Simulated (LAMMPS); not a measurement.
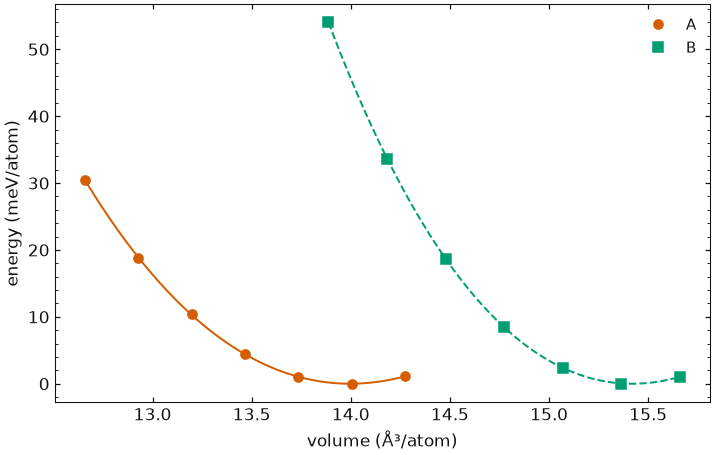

The figure compares two calculations of the energy against volume, each curve from its own zero. The first is for AlPt, space group Pm-3m (No. 221).

The cell holds 2 atoms.

How it was computed, with LAMMPS 22 Jul 2025 update 4: interatomic potential or force field; energies at scaled volumes of the given cell, shape and fractions fixed unless a setting frees them, counted from the fit's minimum, third-order Birch-Murnaghan fit.

```tsv
setting	value
method	EAM
potentials	Zhou04_create_eam
```

In the second, Pt is replaced by Cu on all its sites, which gives AlCu in the same structure.

Question: Which of A and B is the second calculation, and what did the change do?

Answer: A. The equilibrium volume falls from 15.42 to 14.00 Å³/atom (−9.2 %) and the bulk modulus falls from 91.7 to 66.6 GPa (−27 %).

For both, limits of the calculation: cross terms by mixing rule.

V0 and the bulk modulus come from third-order Birch–Murnaghan fits.

Cost: of two timed runs behind this, the shorter took 0.08 s of wall time and the longer 0.85 s, on one thread of Arm Neoverse V2 or Intel Xeon Platinum 8488C (Sapphire Rapids). The hosts were shared with other jobs.
